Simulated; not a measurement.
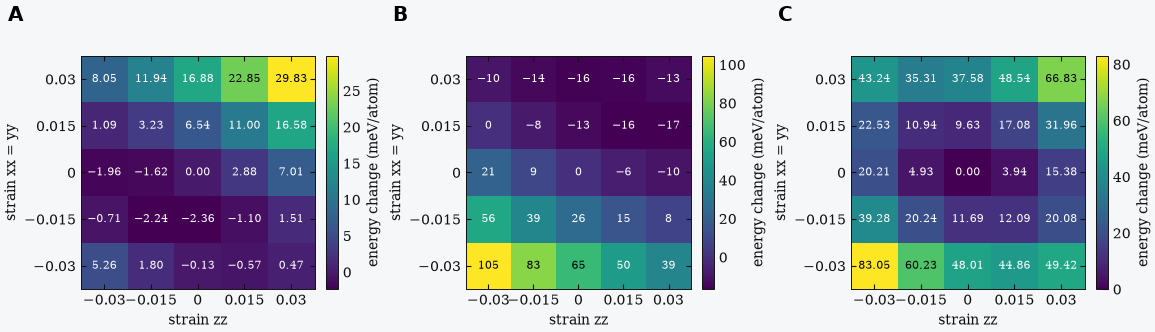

Each panel shows the map of the energy change over strain zz and strain xx = yy for one of these solids: Ca, Fm-3m (No. 225), 43.6 Å³/atom; HfC, Fm-3m (No. 225), 12.6 Å³/atom; PbO, P4/nmm (No. 129), 19.8 Å³/atom.

Calculation: biaxial strain in the xy plane and strain along z of a crystal, fractional coordinates fixed, by plane-wave density functional theory with PAW datasets, free energies less that of the undisturbed cell, pressure positive in compression. Level: PBE, no spin polarisation.

Question: Which panel belongs to which solid?

Answer: A is Ca (energy change from −2.36 meV/atom to 29.83 meV/atom); B is PbO (energy change from −17 meV/atom to 105 meV/atom); C is HfC (energy change from 0.00 meV/atom to 83.05 meV/atom).

For Ca, limits of the calculation: reference crystal is not relaxed.

For HfC, limits of the calculation: reference crystal is not relaxed.

For PbO, limits of the calculation: reference crystal is not relaxed.

Time and hardware: 75 of the runs behind this (PBE single point) needed 2.2 to 15 s of wall time each (median 7 s), on one thread of Arm Neoverse V1 or Arm Neoverse V2. The hosts were shared, so the times are rough. The program was a development build.
